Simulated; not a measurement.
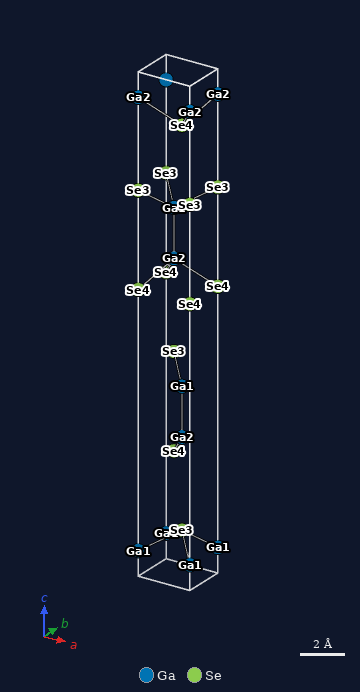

Reference structure: a crystal of GaSe (built on the database structure type). Style: ball-and-stick. Shown: the conventional cell (3 times the calculation's cell), slightly off an axis. Lengths and directions refer to the drawn axes.

Computed with DFT, r2SCAN, plane waves, PAW. Settings: plane-wave cutoff 500 eV; k-point mesh 8 × 8 × 8; occupations fixed; no spin polarisation.

Now this is done to it. All lengths are scaled by +5.1 % (volume +16.2 %) and atoms are displaced by up to 0.19 Å (root mean square over those that move 0.14 Å) relative to the cell: Ga1 0.05 Å along −c, Se4 0.19 Å along +c. No relaxation follows.

### What is the effect?

Energy change: +35.7 meV per atom. The pressure goes from 0.8 to −3.2 GPa. The principal stresses (compression positive) are −0.5 GPa along c and −4.6 GPa across it. The largest forces, 0.02 eV/Å, act on Se3 and Se4. The band gap goes from 1.46 to 0.79 eV. Among the bonded contacts that change: Ga–Se 2.458 → 2.522 Å, Ga–Ga 2.432 → 2.453 Å. The space group stays R3m (No. 160).

Drawn alike, the variant:

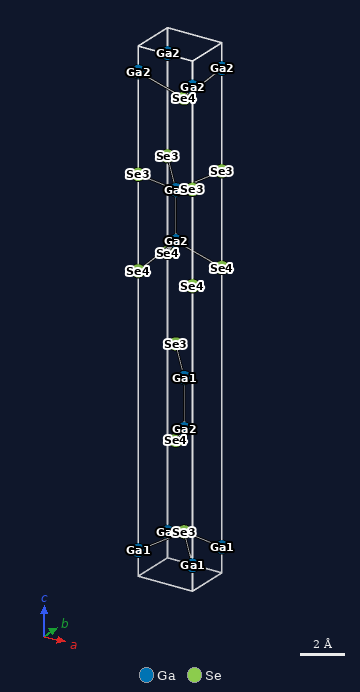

Timing: of two timed runs behind this (r2SCAN single point; inputs of 4 atoms), the shorter needed 14 s of wall time and the longer 18 s, on 4 threads of Arm Neoverse V1. Launch command: `dft run input.yaml --threads 4 --pin off --max-ram 4608MiB --backend cpu --events-out ev --progress --plain --runs-dir out`. The hosts were shared with other jobs. The program was a development build.
